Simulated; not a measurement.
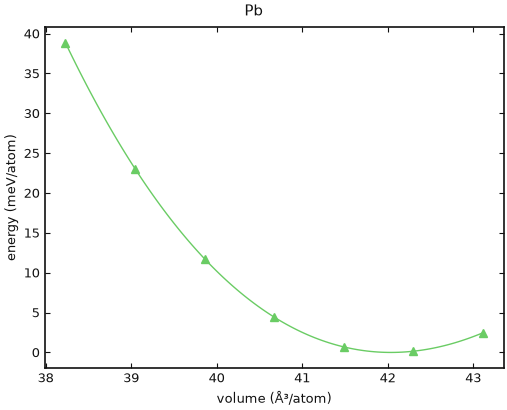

The plot gives the computed energy against volume for Pb, space group Fd-3m (No. 227).

Starting cell:
```yaml
crystal:
  lattice:
    - [0.00000, 3.43900, 3.43900]
    - [3.43900, 0.00000, 3.43900]
    - [3.43900, 3.43900, 0.00000]
  atoms:
    - { symbol: Pb, position: [0.25000, 0.25000, 0.25000] }
    - { symbol: Pb, position: [0.00000, 0.00000, 0.00000] }
```

Computed with an electronic-structure code: plane-wave DFT, no spin polarisation; energies at scaled volumes of the given cell, shape and fractions fixed, counted from the fit's minimum, third-order Birch-Murnaghan fit. Level: r2SCAN.

```tsv
setting	value
k mesh	7×7×7
occupations	Fermi–Dirac
smearing width	0.05 eV
potentials	built-in PAW
wave cutoff	500 eV
density cutoff	2000 eV
```

From this curve and the settings, what does the calculation give for the pressure at the same points?

The pressure falls from 3.58 GPa at volume 38.23 Å³/atom to −0.71 GPa at 43.11 Å³/atom, and changes sign near 42.05 Å³/atom.

```json
{"volume (Å³/atom)": "38.23", "pressure (GPa)": "3.58"}
{"volume (Å³/atom)": "39.05", "pressure (GPa)": "2.65"}
{"volume (Å³/atom)": "39.86", "pressure (GPa)": "1.82"}
{"volume (Å³/atom)": "40.67", "pressure (GPa)": "1.07"}
{"volume (Å³/atom)": "41.49", "pressure (GPa)": "0.41"}
{"volume (Å³/atom)": "42.30", "pressure (GPa)": "-0.18"}
{"volume (Å³/atom)": "43.11", "pressure (GPa)": "-0.71"}
```

Limits of the calculation: spin-orbit coupling left out, heavy elements.

Run time: the r2SCAN equation of state behind this (2 atoms in its input) took 20 s of wall time on 2 threads of Arm Neoverse V1. The host was shared, and the program was a development build.
